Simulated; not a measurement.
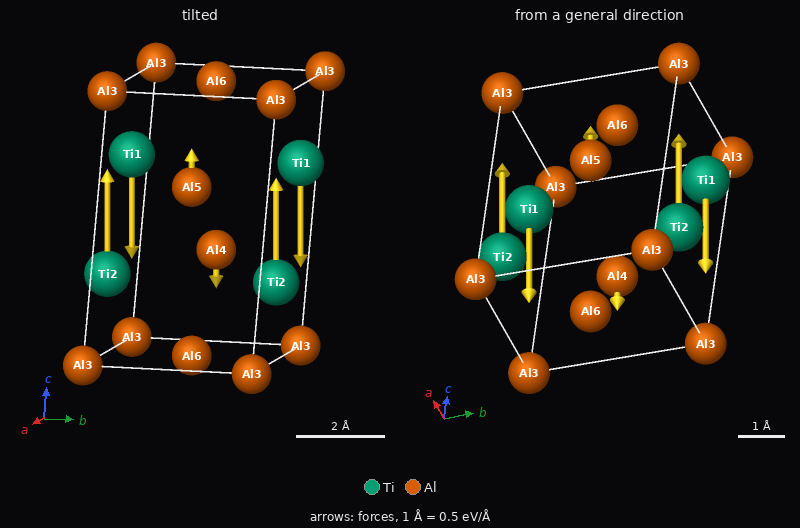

A spheres-only rendering, viewed slightly off an axis and from a general direction. The edges of the cell (the run's own, in a reduced setting) are marked. The arrows are the computed forces on the atoms.

System: TiAl2. Calculation details: DFT r2SCAN, scalar-relativistic, plane waves, PAW; a cutoff energy of 500 eV, k-points about 0.17 Å⁻¹ apart, Gaussian smearing of 0.1 eV, no spin polarisation.

**Do the forces show a relaxed structure?**

No. The atoms still feel forces of up to about 0.97 eV/Å, far above a usual threshold of 0.01 to 0.03 eV/Å.

**On which atom is the force largest?**

Ti1 and Ti2, about 0.97 eV/Å.

Its origin is a structure as deposited in the Crystallography Open Database. Earlier steps of the study may have refined or changed the cell and positions. A calculation with the program used it as input.

Timing: the r2SCAN single point behind this (6 atoms in its input) needed 72 s of wall time on one thread of Intel Xeon Platinum 8259CL (Skylake/Cascade Lake), with a peak memory of 0.98 GiB. The host was shared, and the program was a development build.
